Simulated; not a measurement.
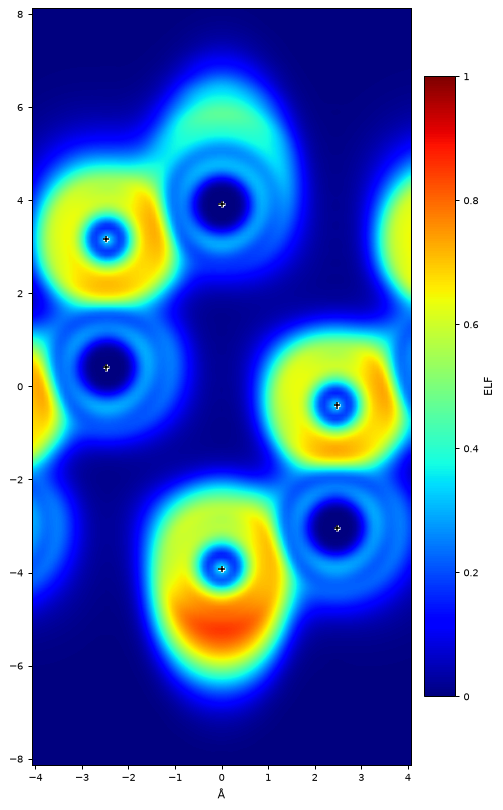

The electron localisation function on a plane through atoms (crosses mark nuclei in the plane).

The calculation used DFT PBEsol, scalar-relativistic, plane waves, PAW.

Candidates:
A. InAs (slab), a = 4.30 Å, b = 4.30 Å, c = 24.91 Å, α = 90.00°, β = 90.00°, γ = 120.00°. Relaxed with some atoms or directions held in place (force components of up to 0.6 eV/Å remain).
B. ZnSe, a = 5.63 Å, b = 5.63 Å, c = 5.63 Å, α = 90.00°, β = 90.00°, γ = 90.00°. Space group F-43m.
C. AlP, a = 5.47 Å, b = 5.47 Å, c = 5.47 Å, α = 90.00°, β = 90.00°, γ = 90.00°. Space group F-43m.

Question: Which candidate gave the map?

Answer: Candidate A: InAs on the (110) plane of the calculation cell, a cut from vacuum to vacuum, which holds As and In. In–As (2.60 Å): the ELF is about 0.55 at the midpoint. In–As (2.76 Å): the ELF is about 0.45 at the midpoint and 0.20 at its lowest between the atoms.

Wall times: PBEsol cell relaxation (2 runs, 2 atoms), 11 to 12 s each on one thread; PBEsol relaxation (6 atoms), 42 s on 4 threads. They ran on various Arm Neoverse and Intel Xeon processors. Each time covers all that its run computed. The hosts were shared, so the times are rough. The program was a development build.
